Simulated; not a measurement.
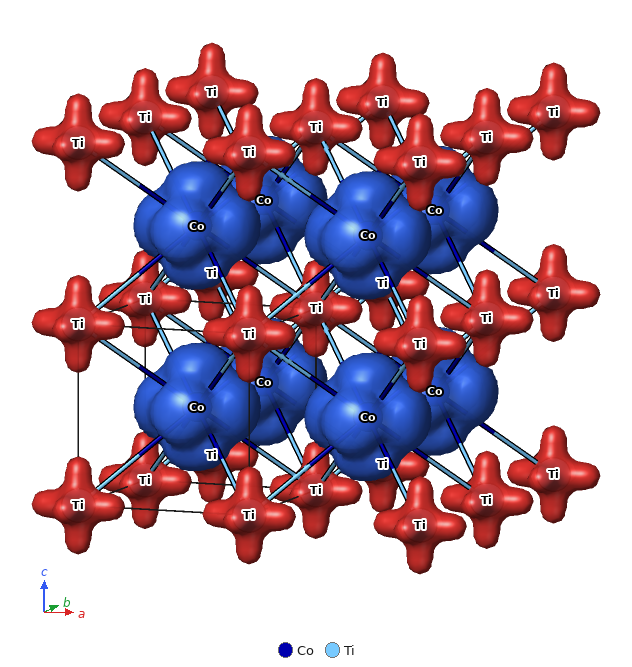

*TiCo. Isosurfaces of the magnetisation density (up minus down) at +0.03 (blue) and −0.03 e/Å³ (red), seen slightly off an axis. Sticks mark near contacts.*

Space group Pm-3m; a cell that goes back to a database of computed crystals (as listed there, or changed since), not necessarily the ambient phase; spin-polarised.

Method: Kohn-Sham DFT of a periodic cell, PBE, built-in PAW.

In a PAW calculation such maps are meaningful between the atoms, not at the nuclei.

Question: Where is the spin, and how is it ordered?

Answer: The largest spin moments sit on Co: +1.0 μB in one cell of 2 atoms, with smaller moments on other sites: Ti (up to −0.08 μB): parallel main moments, as they must be, since the calculation's own cell holds one magnetic site. The cell of the calculation (2 atoms) carries 0.8 μB of net spin moment.

Time and hardware: the PBE single point behind this (2 atoms in its input) needed 2.4 s of wall time on 2 threads of Arm Neoverse V1, with a peak memory of 0.31 GiB. The host was shared with other jobs. The program was a development build.
